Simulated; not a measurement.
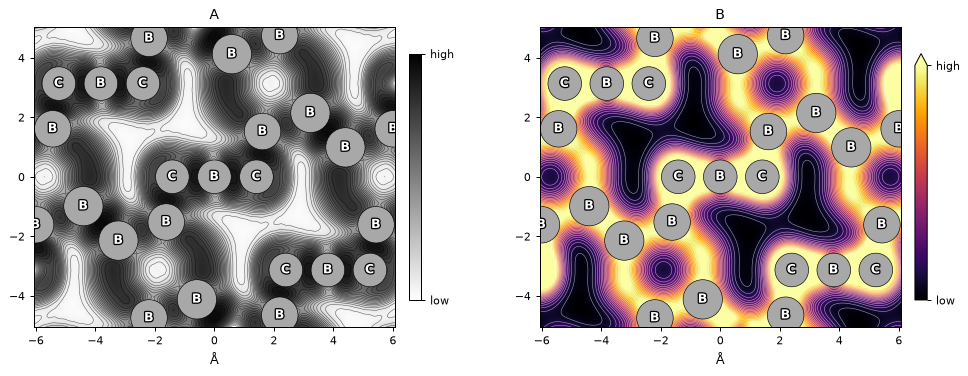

B₁₃C₂: 2 fields on the (110) plane of the conventional cell, with unlabelled colour scales. Grey discs cover the atomic cores.

Space group R-3m; a structure from a database of computed crystals, not necessarily the ambient phase; changed on purpose from its base cell (volume × 0.88, shape and atoms relaxed); computed pressure about 36 GPa in this cell; computed without spin polarisation.

Method: DFT PBEsol, scalar-relativistic, plane waves, PAW.

Match the panels to the quantities (electron localisation function and valence pseudo-density).

Panel A: electron localisation function. Panel B: valence pseudo-density. From the grid: B–C (1.41 Å): ρ at the midpoint is about 1.8 e/Å³; the ELF peaks at about 0.90 between the atoms. B–B (1.65 Å): ρ is about 1 e/Å³ halfway; the ELF peaks at about 0.95 between the atoms.

Cost: the PBEsol fixed-volume relaxation behind this (15 atoms in its input) took 15 s on 4 threads of Intel Xeon 6975P-C (Granite Rapids), with a peak memory of 0.66 GiB. The host was shared, and the program was a development build.
